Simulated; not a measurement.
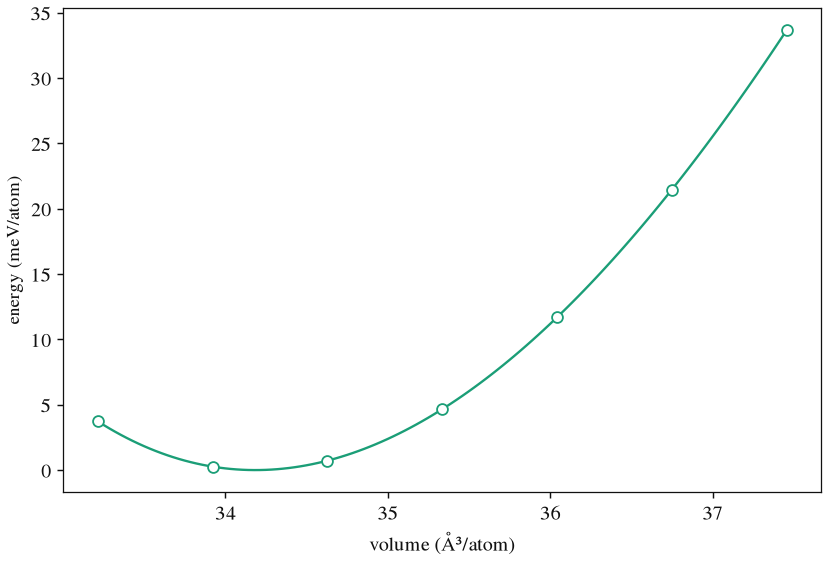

The figure shows the energy against volume for CdTe, space group P6_3mc (No. 186).

Structure:
```xyz
4
Lattice="4.6333 0.0000 0.0000 -2.3166 4.0125 0.0000 0.0000 0.0000 7.6024" Properties=species:S:1:pos:R:3 pbc="T T T"
Te    2.3166    1.3375    6.6494
Te    0.0000    2.6750    2.8481
Cd    2.3166    1.3375    3.8040
Cd    0.0000    2.6750    0.0028
```

Method: all-electron LAPW DFT, no spin polarisation; energies at scaled volumes of the given cell, shape and fractions fixed, counted from the fit's minimum, third-order Birch-Murnaghan fit. Level: PBEsol.

| setting | value |
| --- | --- |
| k mesh | 7×7×4 |
| occupations | Fermi–Dirac |
| smearing width | 0.05 eV |
| potentials | all electron LAPW, scalar relativistic |
| program settings | basis error eV/atom 0.002 |

This calculation gives: equilibrium volume 34.18 Å³/atom and bulk modulus 41.1 GPa.

Now the level changes from PBEsol to r2SCAN. Predict the effect.

The equilibrium volume rises from 34.18 to 35.28 Å³/atom (+3.2 %) and the bulk modulus falls from 41.1 to 40.1 GPa (−2.4 %).

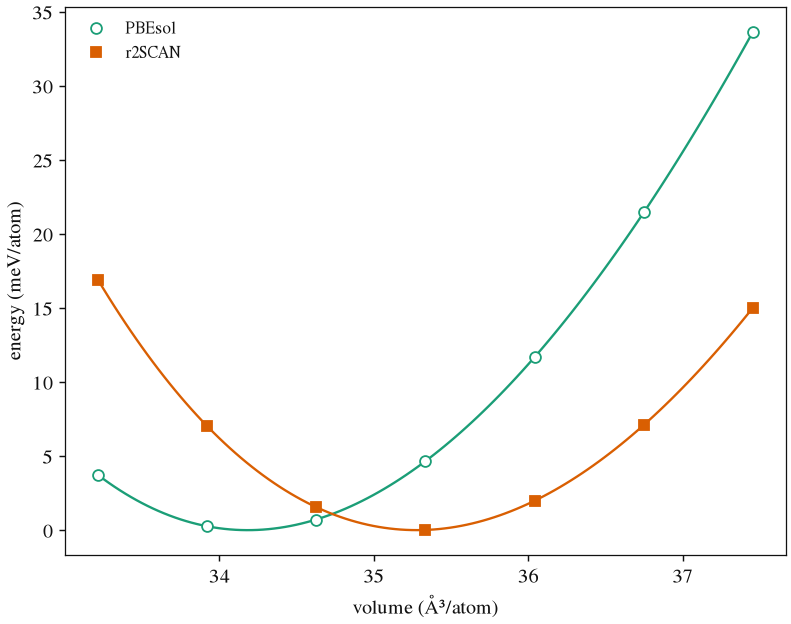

The two results together.

For both, limits of the calculation: shape and atomic fractions are frozen while scaling, which makes layered, chain and framework solids too stiff.

V0 and the bulk modulus come from third-order Birch–Murnaghan fits.

Wall time of the runs with 4 atoms in the input: PBEsol equation of state, 3.9 min; r2SCAN equation of state, 4.3 min. They ran on 2 threads of Arm Neoverse V1. This isn't a like-for-like benchmark. The hosts were shared, and the program was a development build.
